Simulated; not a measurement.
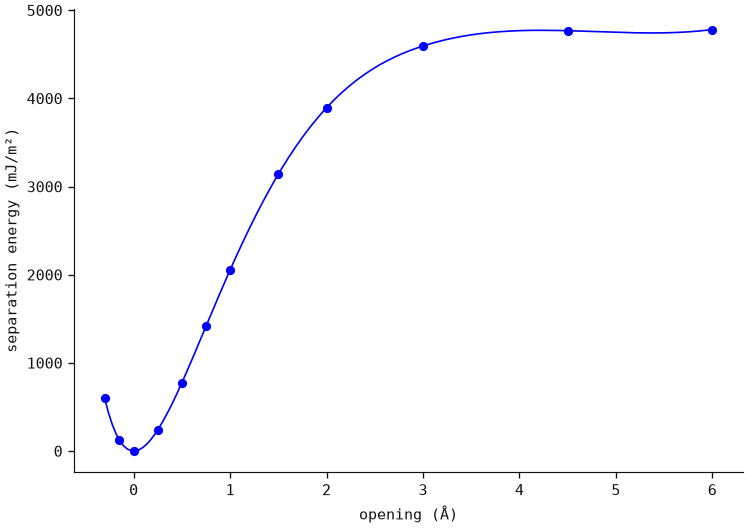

The picture above shows the separation energy against opening for AlNi, space group Pm-3m (No. 221).

Starting cell:
```yaml
crystal:
  lattice:
    - [0.00000, -2.89308, 0.00000]
    - [0.00000, 0.00000, -2.89308]
    - [8.67925, 0.00000, 0.00000]
  atoms:
    - { symbol: Al, position: [0.00000, 0.00000, 0.91665] }
    - { symbol: Al, position: [0.00000, 0.00000, 0.24998] }
    - { symbol: Al, position: [0.00000, 0.00000, 0.58332] }
    - { symbol: Ni, position: [0.50000, 0.50000, 0.08332] }
    - { symbol: Ni, position: [0.50000, 0.50000, 0.41665] }
    - { symbol: Ni, position: [0.50000, 0.50000, 0.74998] }
```

Calculation: rigid opening of a crystal across a plane by lengthening cell vector c along the normal, one cut a cell, unrelaxed, by plane-wave density functional theory with PAW datasets, free energies less that of the undisturbed cell; scalar-relativistic. Level: PBE, no spin polarisation.

- wave cutoff: 420 eV
- k mesh: 20×20×7
- occupations: Gaussian
- smearing width: 0.15 eV
- k shift: (0, 0, 0) (mesh steps)
- start: relaxed
- height of the cut: 0 (fraction of cell vector c)

From this curve and the settings, what does the calculation give for the traction at the same points?

The traction goes from −45.95 GPa at opening −0.30 Å to 0.03 GPa at 6.00 Å, not monotonically, with a high of 26.11 GPa at 0.75 Å.

```csv
opening (Å),traction (GPa)
-0.30,-45.95
-0.15,-18.29
0.00,0.01
0.25,17.07
0.50,24.41
0.75,26.11
1.00,24.71
1.50,18.42
2.00,11.86
3.00,3.25
4.50,0.22
6.00,0.03
```

Limits of the calculation: no spin polarisation, a magnetic state may lie lower.

Run times: 12 of the runs behind this (PBE single point; inputs of 6 atoms) needed 14 to 51 s of wall time each (median 36 s), on 2 threads of Arm Neoverse V2. Launch command: `dft run input.yaml --threads 2 --pin off --max-ram 5120MiB --backend cpu --events-out ev --progress --plain --runs-dir out`. The hosts were shared, so the times are rough. The program was a development build.
